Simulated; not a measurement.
System: BaHCl, space group P4/nmm (No. 129).

The given structure:
```xyz
6
Lattice="4.4080 0.0000 0.0000 0.0000 4.4080 0.0000 0.0000 0.0000 7.2020" Properties=species:S:1:pos:R:3 pbc="T T T"
Ba    2.2040    0.0000    5.6536
Ba    0.0000    2.2040    1.5484
Cl    2.2040    0.0000    2.5207
Cl    0.0000    2.2040    4.6813
H     2.2040    2.2040    0.0000
H     0.0000    0.0000    0.0000
```

Calculation: Born effective charges by linear response at the zone centre, in units of the proton charge, Cartesian axes of the given cell; plane-wave DFT, no spin polarisation. Level: PBE.

| setting | value |
| --- | --- |
| k mesh | 6×6×4 |
| occupations | fixed |
| potentials | built-in PAW |
| wave cutoff | 420 eV |
| density cutoff | 1680 eV |
| program settings | xc grid level 2, xc grid task field_response |

Describe the result: the mean Born effective charge of each atom. The cases: Ba 1; Ba 2; Cl 1; Cl 2; H 1; H 2.

Ba 1 and Ba 2 share the largest size, 2.39 e, and the charges add up to 0.00 e. The diagonal components of each atom differ by at most 0.05 e.

```json
{"atom": "Ba 1", "mean Born effective charge (e)": "2.39", "Born charge xx (e)": "2.397", "Born charge zz (e)": "2.387"}
{"atom": "Ba 2", "mean Born effective charge (e)": "2.39", "Born charge xx (e)": "2.397", "Born charge zz (e)": "2.387"}
{"atom": "Cl 1", "mean Born effective charge (e)": "-1.38", "Born charge xx (e)": "-1.363", "Born charge zz (e)": "-1.399"}
{"atom": "Cl 2", "mean Born effective charge (e)": "-1.38", "Born charge xx (e)": "-1.363", "Born charge zz (e)": "-1.399"}
{"atom": "H 1", "mean Born effective charge (e)": "-1.02", "Born charge xx (e)": "-1.034", "Born charge zz (e)": "-0.988"}
{"atom": "H 2", "mean Born effective charge (e)": "-1.02", "Born charge xx (e)": "-1.034", "Born charge zz (e)": "-0.988"}
```

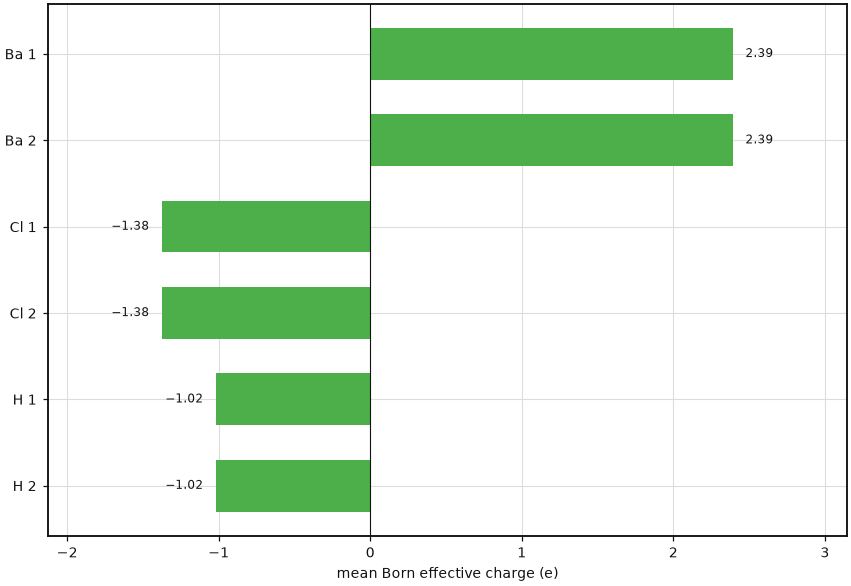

Limits of the calculation: spin-orbit coupling left out, heavy elements.

The run behind this (6 atoms in its input) needed 1.9 min of wall time on 2 threads of Intel Xeon at 2.5 GHz (Skylake/Cascade Lake), with a peak memory of 1 GiB. The command was `dft run input.yaml --threads 2 --pin off --max-ram 5632MiB --backend cpu --events-out ev --progress --plain --runs-dir out`. The host was shared with other jobs. The program was a development build.
